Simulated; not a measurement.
This input was run:

```
crystal:
  lattice:
    - [4.5152900626, 0.0, 0.0]
    - [-2.2576450313, 3.9103558997, 0.0]
    - [0.0, 0.0, 23.3963809492]
  atoms:
    - { symbol: Ti, position: [0.0, 0.0, 0.3205623988] }
    - { symbol: Ti, position: [0.3333333333, 0.6666666667, 0.3803749325] }
    - { symbol: Ti, position: [0.6666666667, 0.3333333333, 0.3803749325] }
    - { symbol: Ti, position: [0.0, 0.0, 0.4401874663] }
    - { symbol: Ti, position: [0.3333333333, 0.6666666667, 0.5] }
    - { symbol: Ti, position: [0.6666666667, 0.3333333333, 0.5] }
    - { symbol: Ti, position: [0.0, 0.0, 0.5598125337] }
    - { symbol: Ti, position: [0.3333333333, 0.6666666667, 0.6196250675] }
    - { symbol: Ti, position: [0.6666666667, 0.3333333333, 0.6196250675] }
    - { symbol: Ti, position: [0.0, 0.0, 0.6794376012] }
basis:
  ecutwfc: 420
kpoints:
  mp_grid: { grid: [9, 9, 1] }
hamiltonian:
  xc: pbesol
scf:
  occupations: { method: gaussian, width: 0.1 }
  n_extra_bands: 30
output:
  forces: true
  stress: true
  eigenvalues: true
efield:
  axis: 3
  dipole_correction: true
  ramp_width: 0.04
```

Run as:
```bash
dft run input.yaml --threads 1 --pin off --max-ram 3072MiB --backend cpu --events-out ev --progress --plain --runs-dir out
```

What does the potential across the slab give for the work function?

The work function is 3.23 eV, the same on both faces. The two vacuum levels agree, so the slab has no net dipole along its normal. The outermost atoms are 8.4 Å apart, which leaves 15.0 Å of vacuum in a cell 23.4 Å high.

The atoms aren't at rest in this cell (largest force 1.2 eV/Å), so the relaxed material can differ.

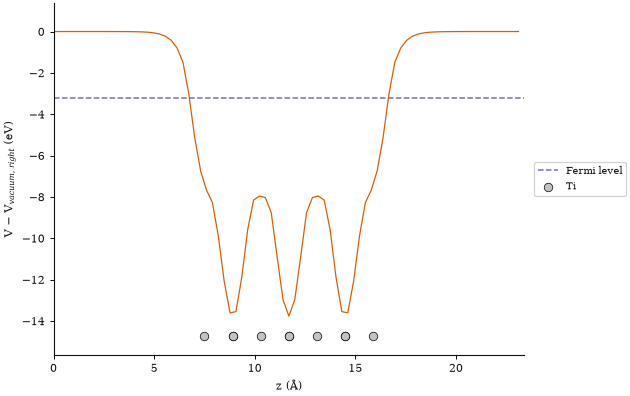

Plane-averaged electrostatic potential energy of an electron across the slab; circles at the bottom mark the heights of the atoms.

Timing: the PBEsol single point behind this (10 atoms in its input) took 38 s of wall time on one thread (processor not recorded). The program was a development build.
